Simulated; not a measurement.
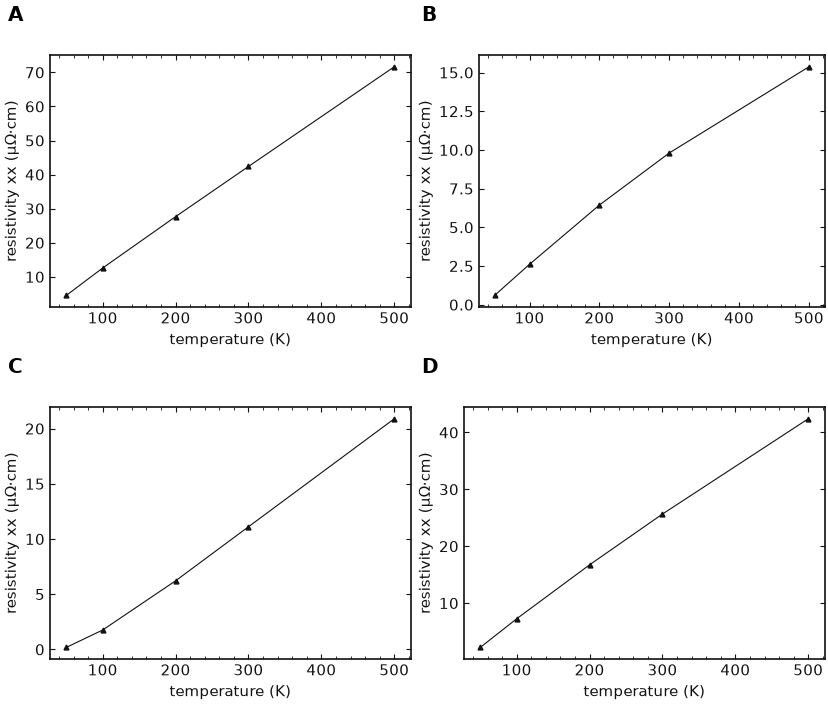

Each panel shows the resistivity xx against temperature for one of these solids: LaZn, Pm-3m (No. 221), 26.6 Å³/atom; NbB₂, P6/mmm (No. 191), 9.3 Å³/atom; Pd, Fm-3m (No. 225), 15.3 Å³/atom; Te₂Pt, P-3m1 (No. 164), 26.1 Å³/atom.

Method: plane-wave density functional theory, PAW datasets, Methfessel-Paxton smearing 0.2 eV: resistivity and Hall coefficient from the Boltzmann equation with scattering by harmonic phonons alone, displaced supercell. Level: PBE, no spin polarisation.

### Match the panels to the solids.

A is LaZn (resistivity xx from 4.5 μΩ·cm to 71.6 μΩ·cm); B is Pd (resistivity xx from 0.6 μΩ·cm to 15.4 μΩ·cm); C is NbB₂ (resistivity xx from 0.2 μΩ·cm to 20.9 μΩ·cm); D is Te₂Pt (resistivity xx from 2.2 μΩ·cm to 42.4 μΩ·cm).

For LaZn, limits of the calculation: no spin-orbit coupling, which matters for these elements; not converged in the fine mesh; small supercell, couplings not converged in it.

For NbB₂, limits of the calculation: not converged in the fine mesh; small supercell, couplings not converged in it.

For Pd, limits of the calculation: not converged in the fine mesh; small supercell, couplings not converged in it.

For Te₂Pt, limits of the calculation: no spin-orbit coupling, which matters for these elements; not converged in the fine mesh; small supercell, couplings not converged in it.

Timing: 4 timed runs behind this (PBE phonon) took 58 s to 5 min of wall time each, on 8 threads of various AMD EPYC, Arm Neoverse and Intel Xeon processors. Launch command: `dft run input.yaml --threads 8 --pin off --max-ram 15360MiB --backend cpu --events-out ev --progress --plain --runs-dir out`. The hosts were shared, and the program was a development build.
